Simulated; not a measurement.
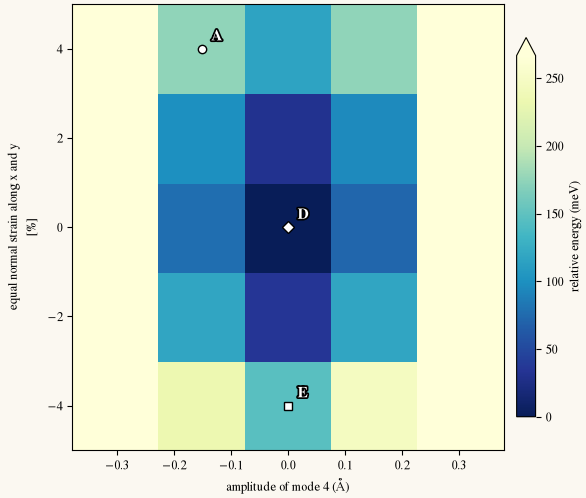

SrAlGeH (P3m1, No. 156; 4 atoms in the cell). 
- The energy is mapped over a normal mode and a strain (zone-centre modes of the 4-atom cell of this scan) (x along [1 0 0], y along [1 2 0], z along [0 0 1] of the conventional cell).
- First axis: amplitude of mode 4 (116 cm⁻¹), largest displacement in the unstrained cell. Second axis: equal normal strain along x and y.
- Nothing is relaxed (the pattern is fixed in fractional coordinates).
- Grid: 5 × 5 points.
- Points are written as (first, second).
- Energies: meV per cell, counted from the lowest grid point.
- All numbers below come from an electronic-structure code, DFT PBE, scalar-relativistic, plane waves, PAW. Settings: cutoff 520 eV, k-mesh 9×9×6 in the order of the run's cell vectors, gaussian smearing 0.05 eV, no spin polarisation.

In the figure: one coloured cell a grid point, one colour for all values above the top of the scale, lettered points.

Rank the lettered points by energy, lowest first.

Answer. D (0 meV), E (146 meV), A (175 meV).

Time and hardware: a run of the calculation behind this (4 atoms in its input) took 5.8 min of wall time on one thread of Arm Neoverse V1. The host was shared, so the time is rough. The program was a development build.
